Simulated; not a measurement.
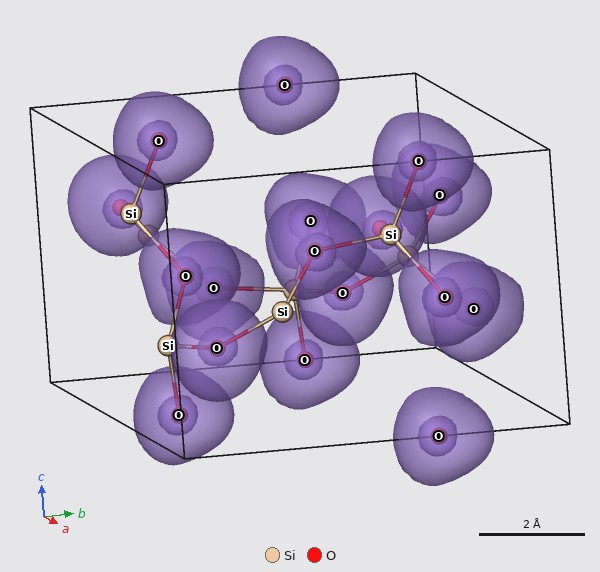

SiO2. Isosurface of the ELF at 0.7 (purple), seen slightly off an axis. Only the valence region is drawn (cores and ρ < 0.01 e/Å³ removed). Sticks mark near contacts.

Space group C2; a cell that goes back to a database of computed crystals (as listed there, or changed since), not necessarily the ambient phase; not relaxed (largest force 0.6 eV/Å).

All numbers below come from DFT r2SCAN, scalar-relativistic, plane waves, PAW.

Core electrons are frozen (PAW), and the valence fields are smoothed inside the atomic spheres.

Q: Where are the electrons localised?

A: The surface consists of twelve regions on O in which the atom's valence shell and bonds are merged, counted in one cell of 18 atoms. Regions shared between cells count once. Profiles from the grid: Si–O (1.61 Å): the ELF peaks at about 0.85 between the atoms (a polar covalent bond).

Q: Metal or insulator at this level of theory?

A: It is gapped, with a Kohn–Sham gap of 6.3 eV at the computed k-points (the band edges may lie off the mesh, which would make the gap smaller).

The r2SCAN single point behind this (9 atoms in its input) took 18 s on 2 threads of AMD EPYC 9R45 (Zen 5), with a peak memory of 0.79 GiB. Launch command: `dft run input.yaml --threads 2 --pin off --max-ram 5120MiB --backend cpu --events-out ev --progress --plain --runs-dir out`. The host was shared, so the time is rough. The program was a development build.
